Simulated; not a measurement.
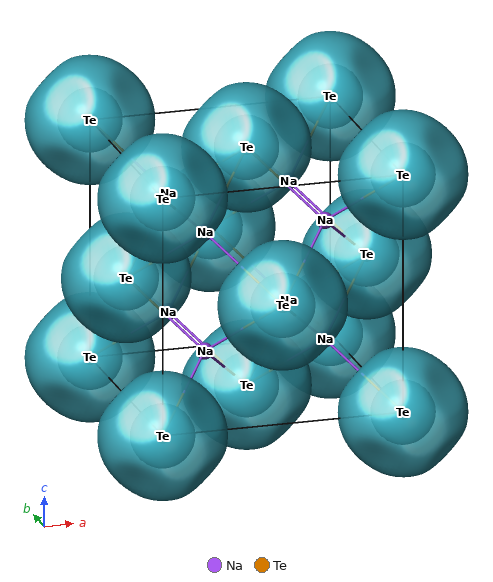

*Na₂Te. Isosurface of the electron localisation function at 0.55 (cyan), seen at an oblique angle. Only the valence region is drawn (cores and ρ < 0.01 e/Å³ removed). Sticks mark near contacts.*

Space group Fm-3m; changed on purpose from its base cell (strained, and its atoms moved where the space group lets them); computed pressure about −2 GPa in this cell.

The calculation used DFT PBEsol, scalar-relativistic, plane waves, PAW.

In a PAW calculation such maps are meaningful between the atoms, not at the nuclei.

```
Na Te
1.0
     7.66412    0.00000    0.00000
     0.00000    7.66412    0.00000
     0.00000    0.00000    7.66412
Na Te
8 4
Direct
  0.25000 0.25000 0.25000
  0.75000 0.75000 0.25000
  0.75000 0.25000 0.75000
  0.25000 0.75000 0.75000
  0.75000 0.25000 0.25000
  0.25000 0.75000 0.25000
  0.25000 0.25000 0.75000
  0.75000 0.75000 0.75000
  0.00000 0.00000 0.00000
  0.50000 0.50000 0.00000
  0.50000 0.00000 0.50000
  0.00000 0.50000 0.50000
```

**Describe the localisation domains.**

The ELF exceeds this value in four regions wrapped around Te (the valence shell of each), counted in one cell of 12 atoms. Any copies at cell faces, edges or corners count once. Profiles from the grid: Na–Te (3.32 Å): the ELF peaks at about 0.75 in the valence shell of Te, 1.5 Å from its nucleus, and is about 0.70 at the midpoint.

Cost: the PBEsol single point behind this (3 atoms in its input) took 3.5 s of wall time on one thread (processor not recorded). Launch command: `dft run input.yaml --threads 1 --pin off --max-ram 1331MiB --backend cpu --events-out ev --progress --plain --runs-dir out`. The program was a development build.
